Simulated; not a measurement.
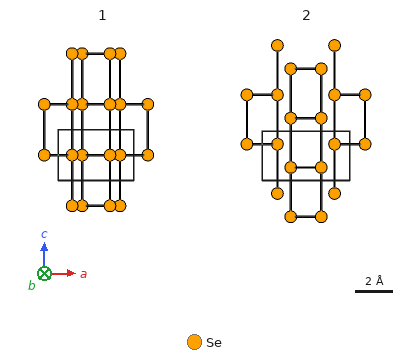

Two geometries of solid Se (built on the database_18 type) (coarse preliminary run), drawn at one scale. One is the start of a relaxation, the other its converged end. A ball-and-stick model of the cell of the calculation, repeated 1 × 1 × 2 with one cell outlined, seen along the b axis.

Method: DFT PBEsol, scalar-relativistic, plane waves, PAW. Settings: plane-wave cutoff 420 eV; k-point mesh 4 × 2 × 6; occupations gaussian; smearing width 0.1 eV; no spin polarisation; cell and atoms relaxed; force threshold 0.04 eV/Å; at most 70 steps.

> Which one is relaxed?

Structure 1 is the relaxed one. Case: structure listed in a database for this formula (P2_12_12, No. 18). The largest moves relative to the cell, 0.67 Å, are those of Se atoms. The volume changes by −11.1 %, with a 4.868 → 4.207 Å (−13.6 %), b 7.909 → 7.908 Å (0.0 %), c 2.740 → 2.819 Å (+2.9 %). Among the contacts that change: Se–Se 3.648 → 3.044 Å, Se–Se 3.538 → 3.188 Å, Se–Se 2.740 → 2.819 Å, Se–Se 2.307 → 2.338 Å. The space group (tolerance 0.01 Å) goes from P2_12_12 (No. 18) to Pbam (No. 55). After 11 accepted moves (14 points after the start) the energy has fallen by 0.269 eV per cell of the calculation. The largest force component goes from 0.49 to 0.0038 eV/Å. The pressure goes from −1.00 to 0.00 GPa. The line search rejected the trial steps at points 11, 12 of the run, counted from 0. At 1 point the geometry stayed and the basis and grid were re-selected for the new cell (energy shift of 0.9 meV per cell of the calculation at most each time). The run took of the order of 50 core-seconds on a shared host.

Limits of the set-up: the k-point mesh may be coarse for a cell with partly filled bands.
